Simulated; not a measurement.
**1 layer of CrSe2: band edges up the ladder**

Take 1 layer of CrSe2 out of the relaxed bulk and relax. Aim: the gap, band edges and levels at named points of 1 layer of CrSe2.

Method: DFT PBE+D3(BJ), scalar-relativistic, plane waves, PAW.

That is the level of the relaxation; later steps name their own.

1 further run of the same task is left out (set aside as unsound or not needed).

**1. Starting point**

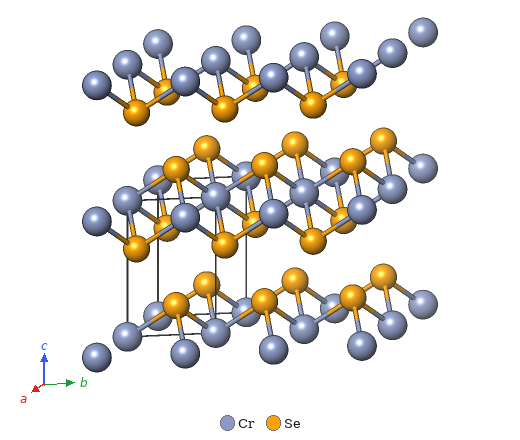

The starting structure, seen slightly off an axis (chromium light blue, selenium orange). 2×3×2 cells are drawn. Atoms on the faces are drawn again on the opposite ones.

Coordinates:

```
Cr Se
1.0
     3.51265    0.00000    0.00000
    -1.75633    3.04205    0.00000
     0.00000    0.00000    5.49426
Cr Se
1 2
Direct
  0.00000 0.00000 0.00000
  0.66667 0.33333 0.73822
  0.33333 0.66667 0.26178
```

It goes back to an entry of the Materials Project, which need not be the stable form.

It is the result of an earlier relaxation at this level (volume 19.57 Å³/atom; gap on the mesh: none (metal), site moments up to 2.4 μB).

**2. A first look at the start, sheet**

input.yaml reads:

```yaml
crystal:
  lattice:
    - [3.5126544849, 0.0, 0.0]
    - [-1.7563272425, 3.0420480187, 0.0]
    - [0.0, 0.0, 31.7532451986]
  atoms:
    - { symbol: Se, position: [0.6666666667, 0.3333333333, 0.4547034865], spin: -0.18 }
    - { symbol: Cr, position: [0.0, 0.0, 0.5], spin: 2.64 }
    - { symbol: Se, position: [0.3333333333, 0.6666666667, 0.5452965135], spin: -0.18 }
  periodic: [true, true, false]
basis:
  ecutwfc: 420
kpoints:
  mp_grid: { grid: [6, 6, 1] }
hamiltonian:
  xc: pbe
  dispersion: d3bj
scf:
  occupations: { method: gaussian, width: 0.1 }
  lower_state_search: "off"
output:
  forces: true
  stress: true
  eigenvalues: true
  populations: true
magnetization:
  spin_polarized: true
```

The run is started by

```sh
dft run input.yaml --threads 2 --pin off --max-ram 5120MiB --backend cpu --events-out ev --progress --plain --runs-dir out
```

What it wrote, shortened:

```text
[...]
SCF converged after 19 iterations
an eigenvalue changed by more than its tolerance at an iteration that met the thresholds in force, so the SCF went on 2 times, its first undamped step at iteration 18: the last check found none over its tolerance
Magnetization: 2.1112 μB (24.0556 up, 21.9444 down)
Absolute magnetization: 3.1076 μB (∫|ρ↑−ρ↓|, with the PAW one-centre terms)
Spin contamination: 0.2508 ħ² per cell (⟨S²⟩ above its minimum at these occupations)
Per-site moments (μB) at R_I (Å): [(-0.17160036873606577, 1.025595892099405), (2.3558443665156656, 1.025595892099404), (-0.1716003687360654, 1.025595892099404)]
Free energy (F): -14318.144810 eV
[...]
Fermi energy:    -5.639212 eV
[...]
--- Forces (eV/Å), atoms counted from 1 ---
  atom   1  Se    -0.00000000     0.00000000    -0.18070408
  atom   2  Cr    -0.00000000    -0.00000000     0.00000000
  atom   3  Se     0.00000000    -0.00000000     0.18070408
[...]
--- 2D stress c σ (N/m, compression-positive) ---
       -1.960336       0.000000       0.000000
       -0.000000      -1.960336      -0.000000
        0.000000       0.000000       0.000000
  P = ½ c Tr σ = -1.9603 N/m
--- Band table (eV; the first three rows and the last of 14) ---
[...]
  ° read free of the cell's end (the report's vacuum.weakly_bound_levels)
--- Löwdin populations: 3 sites ---
  site symbol       q [e]    m [muB]
     0     Se     16.2127    -0.2745
     1     Cr     13.4075     2.6376
     2     Se     16.2127    -0.2745
  spilling = 0.003631 (of n_electrons = 46.000000)
```

It took 13 s on 2 threads of Intel Xeon at 2.70GHz, shared host; peak memory 0.68 GiB.

Per atom:

```tsv
atom	moment in the atom's sphere (μB)	Löwdin electrons
Se1	-0.17	16.21
Cr2	2.36	13.41
Se3	-0.17	16.21
```

The Löwdin counts miss 0.17 of the 46 electrons, which the atomic orbitals do not span, so they are no charges.

The probe gives largest force 0.18 eV/Å, gap on this mesh none (metal). By this gap the next run takes a mesh of 15×15×1.

(Continued in part 2 of 4.)
